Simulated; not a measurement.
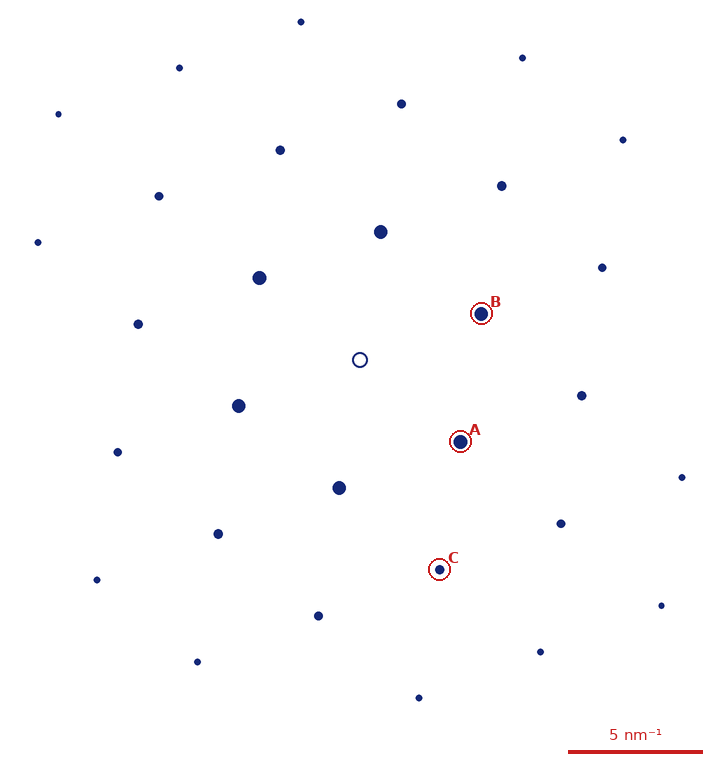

The pattern is a kinematic simulation for 200 kV electrons (no multiple scattering; isotropic B = 0.8 Å²). The zone axis points towards the electron source and the pattern is seen from the source side.

Crystal: AlFe, space group Pm-3m (No. 221), a = 2.909 Å. Structure: the geometry relaxed (final pressure about -5.4 GPa) with the program, DFT, PAW plane waves, pbe, spin-orbit.

Spot A is indexed -1 0 1 and spot B 0 -1 1.

Question: What are the indices of the remaining marked spot?

Answer: C = 2A − B = -2 1 1 (d = 1.188 Å).

Question: Give [uvw].

Answer: The cross product of A and B is parallel to [111]; every spot obeys hu + kv + lw = 0.

Question: What are the spacings of A and B and the angle between them?

Answer: d(A) = 2.057 Å, d(B) = 2.057 Å, and the angle is 60.0°.

Cost: the run behind this (2 atoms in its input) needed 33 s of wall time on 2 threads (processor not recorded). The program was a development build.
